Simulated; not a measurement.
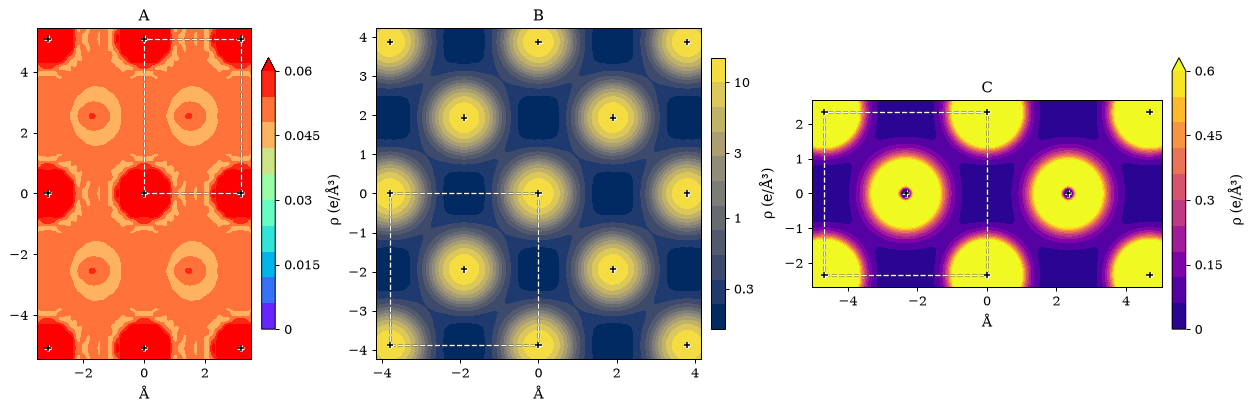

The valence pseudo-density of 3 systems, each on a plane through atoms (crosses mark nuclei in the plane).

All numbers below come from DFT, PBEsol, PAW with the program's default frozen-core files, scalar-relativistic.

System 1: Li, the (100) plane of the conventional cell. Space group P6₃/mmc; changed on purpose from its base cell (equal xx and yy strain of +2 %, PAW files).

```cif
data_structure
_symmetry_space_group_name_H-M 'P 1'
_symmetry_Int_Tables_number 1
_cell_length_a 3.1732
_cell_length_b 3.1732
_cell_length_c 5.0930
_cell_angle_alpha 90.000
_cell_angle_beta 90.000
_cell_angle_gamma 120.000
_cell_volume 44.41
loop_
_atom_site_label
_atom_site_type_symbol
_atom_site_fract_x
_atom_site_fract_y
_atom_site_fract_z
_atom_site_occupancy
Li1 Li 0.33333 0.66667 0.25000 1
Li2 Li 0.66667 0.33333 0.75000 1
```

System 2: Rh, the (11̄0) plane of the conventional cell. Space group I4/mmm; changed on purpose from its base cell (equal xx and yy strain of +2 %, PAW files); computed pressure about −14 GPa in this cell; computed without spin polarisation.

```
CELL_PARAMETERS angstrom
1.93958 -1.93958 0.00000
1.93958 1.93958 0.00000
0.00000 0.00000 3.80310
ATOMIC_POSITIONS crystal
Rh 0.00000 0.00000 0.00000
Rh 0.50000 0.50000 0.50000
```

System 3: RbCl, the (001) plane of the conventional cell. Space group I4/mmm; changed on purpose from its base cell (equal xx and yy strain of +1 %, PAW files).

```yaml
crystal:
  lattice:
    - [3.30674, -3.30674, 0.00000]
    - [3.30674, 3.30674, 0.00000]
    - [0.00000, 0.00000, 6.54800]
  atoms:
    - { symbol: Rb, position: [0.00000, 0.00000, 0.00000] }
    - { symbol: Rb, position: [0.50000, 0.50000, 0.50000] }
    - { symbol: Cl, position: [0.50000, 0.50000, 0.00000] }
    - { symbol: Cl, position: [0.00000, 0.00000, 0.50000] }
```

Match each panel to its system.

Panel A is system 1, Li: the plane holds Li. Panel B is system 2, Rh: the plane holds Rh. Rh–Rh (2.72 Å): ρ is about 0.34 e/Å³ halfway. Panel C is system 3, RbCl: the plane holds Rb and Cl.

Cost: 3 timed runs behind this needed 3.2 to 4.8 s of wall time each, on one thread of Arm Neoverse V1 or Arm Neoverse V2. Launch command: `dft run input.yaml --threads 1 --pin off --max-ram 3072MiB --backend cpu --events-out ev --progress --plain --runs-dir out`. The hosts were shared with other jobs. The program was a development build.
